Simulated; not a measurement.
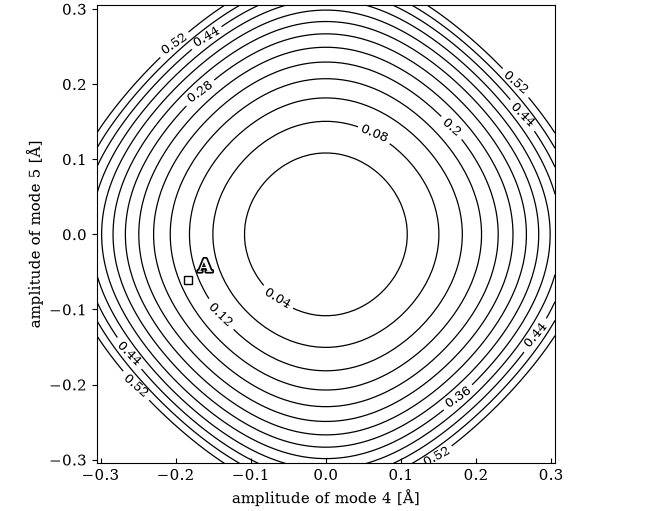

SiRu (Pm-3m, No. 221; 2 atoms in the cell). The energy is mapped over two normal modes frozen in (zone-centre modes of the 2-atom cell of this scan). First axis: amplitude of mode 4 (221 cm⁻¹), largest displacement. Second axis: amplitude of mode 5 (221 cm⁻¹), largest displacement. Nothing is relaxed (the cell and all other modes fixed). Grid: 11 × 11 points; 21 points were computed and 100 follow by symmetry. Points are written as (first, second). Energies: eV per cell, counted from the lowest grid point. Computed with an electronic-structure code, DFT PBE, scalar-relativistic, plane waves, PAW. Settings: cutoff 420 eV, k-mesh 16×16×16, gaussian smearing 0.15 eV, no spin polarisation.

In the figure: contour lines labelled in eV (none above 0.52), the point A. Between grid points the surface is interpolated.

Which way does the force act at A, and how strong is it?

Answer. A, at (−0.183 Å, −0.061 Å), is not a stationary point. The computed force is 1.5 eV for each Å towards larger values of the first coordinate and 0.62 eV for each Å towards larger values of the second coordinate.

The run behind this (2 atoms in its input) needed 8.3 min of wall time on one thread of Arm Neoverse V1. The command was `dft run input.yaml --threads 1 --pin off --max-ram 2048MiB --backend cpu --events-out ev --progress --plain --runs-dir out`. The host was shared, and the program was a development build.
